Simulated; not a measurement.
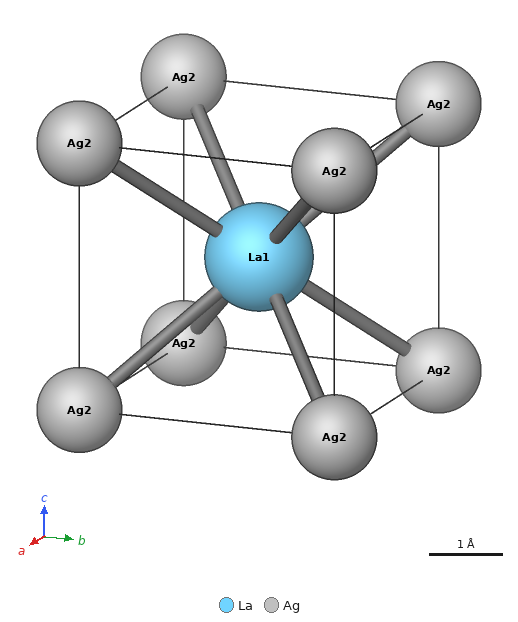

**Figure 1.** The input geometry of run A (ball-and-stick view of the cell of the calculation, seen slightly off an axis; atoms are numbered from 1 in the order of the input).

**What a change does: single-point calculation on LaAg**

System: LaAg (P4/mmm, 2 atoms in the cell).
Method of run A: DFT PBE, scalar-relativistic, plane waves, PAW, no spin polarisation.

The structure derives from a Materials Project entry. Text and figures count atoms from 1; the logs count them from 0 in places.

### Input, run A
```yaml
crystal:
  lattice:
    - [3.80798897, 0.0, 0.0]
    - [0.0, 3.80798897, 0.0]
    - [0.0, 0.0, 3.81828074]
  atoms:
    - { symbol: La, position: [0.5, 0.5, 0.5] }
    - { symbol: Ag, position: [0.0, 0.0, 0.0] }
basis:
  ecutwfc: 420
  fft_grid_basis: typed
kpoints:
  mp_grid: { grid: [10, 10, 10] }
hamiltonian:
  xc: pbe
  pseudopotentials: { kind: paw }
scf:
  occupations: { method: gaussian, width: 0.05 }
output:
  forces: true
  stress: true
  eigenvalues: true
  bader: true
  write_density: true
  volumetric_format: npy
  elf: true
```

Command:
```bash
dft run input.yaml --threads 1 --pin off --max-ram 2560MiB --backend cpu --events-out ev --progress --plain --runs-dir out
```

Hardware: 1 thread of Arm Neoverse N1, 98 GiB of memory available, shared host.

### Output, shortened to warnings, some set-up lines, iterations and results (run A)
```
Basis set: ecut = 420 eV, 1045 PW (Γ), exchange–correlation on 54×54×54 points (8 copies of the dense FFT grid, shifted against one another)
Symmetry: 16 space group operations
k-points: 126 of 1000
Initial density: superposition of atomic densities (neutral atoms: chi_scale 0, normalization atom), corrected by the library's trained network
[...]
SCF iter   1: F=—  HF=-13841.172434 eV  |F-HF|=—  |Δ(HF+E_count)|=         —  Δρ=2.45e-3  dr2=5.52e-3  ethr=1.77e-3  ⟨swp⟩=3.3  Hψ=9220  notcnv=0
SCF iter   2: F=—  HF=-13841.171689 eV  |F-HF|=—  |Δ(HF+E_count)|=   7.45e-4  Δρ=1.69e-3  dr2=2.55e-3  ethr=1.84e-5  ⟨swp⟩=2.3  Hψ=5030  notcnv=0
SCF iter   3: F=—  HF=-13841.171142 eV  |F-HF|=—  |Δ(HF+E_count)|=   5.47e-4  Δρ=4.31e-4  dr2=1.24e-4  ethr=8.51e-6  ⟨swp⟩=2.9  Hψ=4360  notcnv=0
SCF iter   4: F=—  HF=-13841.171125 eV  |F-HF|=—  |Δ(HF+E_count)|=   1.63e-5  Δρ=1.50e-4  dr2=8.25e-6  ethr=4.12e-7  ⟨swp⟩=2.0  Hψ=3687  notcnv=0
SCF iter   5: F=—  HF=-13841.171119 eV  |F-HF|=—  |Δ(HF+E_count)|=   6.12e-6  Δρ=3.91e-5  dr2=8.56e-7  ethr=2.75e-8  ⟨swp⟩=2.1  Hψ=3926  notcnv=0
SCF iter   6: F=-13841.171119 eV  HF=-13841.171119 eV  |F-HF|=3.00e-8  |Δ(HF+E_count)|=   1.80e-7  Δρ=8.79e-6  dr2=3.82e-8  ethr=3.33e-10  ⟨swp⟩=7.9  Hψ=12134  notcnv=0
SCF 1 converged in 6 iterations: F = -13841.171119 eV  dr2 = 3.82e-8
SCF converged after 6 iterations
Free energy (F): -13841.171119 eV
Harris-Foulkes:  -13841.171119 eV  (|F-HF|=3.00e-8)
Internal energy: -13841.168306 eV  (E = F + TS)
E sigma→0 (E₀):  -13841.169713 eV
Entropy (-TS):   -0.002814 eV (-1.407 meV/atom)
Fermi energy:    12.862922 eV
--- Per-component energies (eV) ---
  E_band       = -353.746521
  E_kinetic    = 718.633452
  E_local      = -3360.853953  (includes V_loc(G=0)·N_el)
  E_nonlocal   = 173.649263
  E_hartree    = 1485.484668
  E_xc         = -324.225863
  E_vxc        = -382.416979  (∫ρ·V_xc dr)
  E_paw        = -9317.268001  (= ΣΔE_a)
  E_vpaw       = -473.725318  (= ΣTr[D̂ρ^β])
  E_aug_tail   = 0.000306  (compensation charges beyond the density's cutoff)
  E_ewald      = -3216.588179
  E_smearing   = -0.002814  (= −TS)
  E_closure    = -0.000000  (closes the sum)
  Σ components = -13841.171119   (vs F -13841.171119, Δ=0.00e0)
--- Forces (eV/Å), atoms counted from 1 ---
  atom   1  La     0.00000000    -0.00000000    -0.00000000
  atom   2  Ag     0.00000000    -0.00000000    -0.00000000
  max |Σ_I F_I| component: 1.34e-29 eV/Å
--- Stress (GPa, compression-positive) ---
        0.916119       0.000000       0.000000
        0.000000       0.916119      -0.000000
        0.000000      -0.000000       0.879346
  P = ⅓ Tr σ = 0.9039 GPa (9.039 kbar)
--- Bader charges: 2 sites ---
  site symbol  charge [e]  shift [e]
     0     La      1.2145     0.0000
     1     Ag     -1.2145     0.0000
  estimated error of the sums over rays = 2.3e-4 e
```

Run B used a changed input.

### The two runs side by side

```tsv
quantity	run A	run B
outcome	converged	converged
free energy per atom (eV)	−6920.5856	−6767.3302
energy per atom, smearing taken to zero (eV)	−6920.5849	−6767.3295
gap on the mesh (eV)	0.00	0.00
pressure (GPa)	0.90	−4.41
largest force (eV/Å)	0.000	0.000
SCF iterations	6	6
irreducible k-points	126	126
plane waves at Γ	1045	1045
wall time (shared host)	25 s	23 s
```

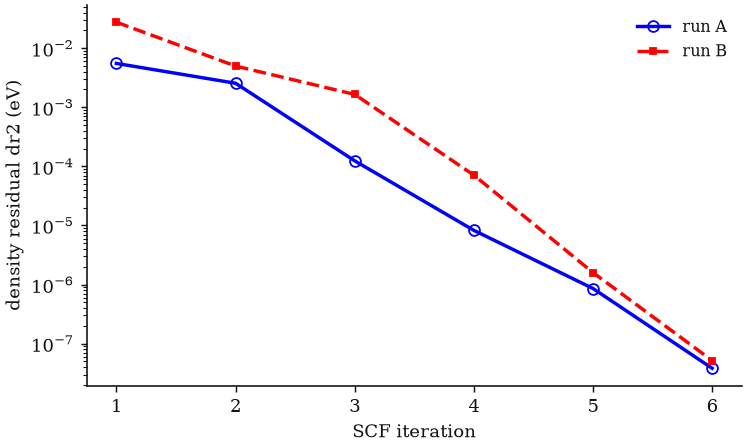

**Figure 2.** Convergence of the two runs: density residual dr2 against the SCF iteration. Run A takes 6 iterations in all, and run B takes 6.

Which change of the input explains these differences?

The change (lines with − go, lines with + come):
```diff
-  xc: pbe
+  xc: lda
-  elf: true
```

The total energies belong to different methods, so their difference says nothing on which is more stable or more accurate. The pressure goes from 0.90 to −4.41 GPa. The functional changes from PBE to LDA. Along LDA, PBEsol, PBE and RPBE the binding weakens and the preferred volume grows, so the same cell is under more pressure with the later ones. The number of SCF iterations is the same.

### Output, shortened to warnings, some set-up lines, iterations and results (run B)
```
Basis set: ecut = 420 eV, 1045 PW (Γ)
Symmetry: 16 space group operations
k-points: 126 of 1000
Initial density: superposition of atomic densities (neutral atoms: chi_scale 0, normalization atom), corrected by the library's trained network
[...]
SCF iter   1: F=—  HF=-13534.669381 eV  |F-HF|=—  |Δ(HF+E_count)|=         —  Δρ=8.48e-3  dr2=2.75e-2  ethr=1.77e-3  ⟨swp⟩=3.4  Hψ=9276  notcnv=0
SCF iter   2: F=—  HF=-13534.662389 eV  |F-HF|=—  |Δ(HF+E_count)|=   6.99e-3  Δρ=3.50e-3  dr2=4.98e-3  ethr=9.16e-5  ⟨swp⟩=2.1  Hψ=5659  notcnv=0  defer=10
SCF iter   3: F=—  HF=-13534.661048 eV  |F-HF|=—  |Δ(HF+E_count)|=   1.34e-3  Δρ=1.71e-3  dr2=1.65e-3  ethr=1.66e-5  ⟨swp⟩=2.0  Hψ=2882  notcnv=0  defer=10
SCF iter   4: F=—  HF=-13534.660412 eV  |F-HF|=—  |Δ(HF+E_count)|=   6.36e-4  Δρ=2.45e-4  dr2=7.09e-5  ethr=5.49e-6  ⟨swp⟩=2.2  Hψ=3880  notcnv=0  defer=10
SCF iter   5: F=—  HF=-13534.660387 eV  |F-HF|=—  |Δ(HF+E_count)|=   2.53e-5  Δρ=6.04e-5  dr2=1.59e-6  ethr=2.36e-7  ⟨swp⟩=2.0  Hψ=3678  notcnv=0  defer=10
SCF iter   6: F=-13534.660387 eV  HF=-13534.660387 eV  |F-HF|=3.34e-9  |Δ(HF+E_count)|=   3.45e-8  Δρ=1.06e-5  dr2=5.16e-8  ethr=3.33e-10  ⟨swp⟩=6.2  Hψ=13532  notcnv=0
SCF 1 converged in 6 iterations: F = -13534.660387 eV  dr2 = 5.16e-8
SCF converged after 6 iterations
Free energy (F): -13534.660387 eV
Harris-Foulkes:  -13534.660387 eV  (|F-HF|=3.34e-9)
Internal energy: -13534.657775 eV  (E = F + TS)
E sigma→0 (E₀):  -13534.659081 eV
Entropy (-TS):   -0.002612 eV (-1.306 meV/atom)
Fermi energy:    12.531816 eV
--- Per-component energies (eV) ---
  E_band       = -361.922075
  E_kinetic    = 718.284221
  E_local      = -3369.824366  (includes V_loc(G=0)·N_el)
  E_nonlocal   = 184.269545
  E_hartree    = 1483.072218
  E_xc         = -321.528720
  E_vxc        = -381.336419  (∫ρ·V_xc dr)
  E_paw        = -9013.390270  (= ΣΔE_a)
  E_vpaw       = -479.454290  (= ΣTr[D̂ρ^β])
  E_aug_tail   = 0.000252  (compensation charges beyond the density's cutoff)
  E_ewald      = -3216.588179
  E_core_change = 1.047524  (= ΣΔE_core)
  E_smearing   = -0.002612  (= −TS)
  E_closure    = 0.000000  (closes the sum)
  Σ components = -13534.660387   (vs F -13534.660387, Δ=0.00e0)
--- Forces (eV/Å), atoms counted from 1 ---
  atom   1  La     0.00000000    -0.00000000    -0.00000000
  atom   2  Ag     0.00000000    -0.00000000    -0.00000000
  max |Σ_I F_I| component: 1.50e-29 eV/Å
--- Stress (GPa, compression-positive) ---
       -4.387293       0.000000       0.000000
        0.000000      -4.387293      -0.000000
        0.000000      -0.000000      -4.449229
  P = ⅓ Tr σ = -4.4079 GPa (-44.079 kbar)
--- Bader charges: 2 sites ---
  site symbol  charge [e]  shift [e]
     0     La      1.1988     0.0000
     1     Ag     -1.1988     0.0000
  estimated error of the sums over rays = 2.4e-4 e
```
